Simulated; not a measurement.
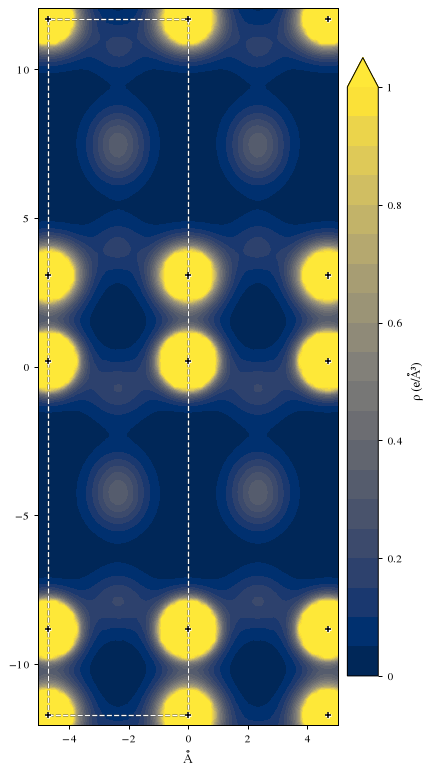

The valence charge density (pseudo) on a plane through atoms (crosses mark nuclei in the plane).

Level of theory: DFT PBE, scalar-relativistic, plane waves, PAW.

Candidates:
A. HgTe (interface cell), a = 4.70 Å, b = 4.70 Å, c = 23.41 Å, α = 90.00°, β = 90.00°, γ = 120.00°. 
B. Sn₄P₃, a = 3.98 Å, b = 3.98 Å, c = 35.68 Å, α = 90.00°, β = 90.00°, γ = 120.00°. Space group R-3m; a structure from a database of computed crystals, not necessarily the ambient phase; computed without spin polarisation.
C. Sr₃MoO₆, a = 6.07 Å, b = 6.07 Å, c = 6.07 Å, α = 60.00°, β = 60.00°, γ = 60.00°. Space group P1; a structure from a database of computed crystals, not necessarily the ambient phase; changed on purpose from its base cell (one atom moved); not relaxed (largest force 0.6 eV/Å); computed pressure about −2 GPa in this cell; computed without spin polarisation.

Which system is this?

Candidate A: HgTe on the (100) plane of the calculation cell, which holds Te and Hg. Hg–Te (2.88 Å): ρ at the midpoint is about 0.33 e/Å³.

Wall-clock times: PBE single point (10 atoms), 90 s on 2 threads of Arm Neoverse N1; PBE relaxation (7 atoms), 4.3 min on 2 threads of Arm Neoverse V1; PBE cell relaxation (12 atoms), 12 min on 2 threads of Arm Neoverse V1. The times give a sense of scale, and aren't a controlled comparison. The hosts were shared, so the times are rough. The program was a development build.
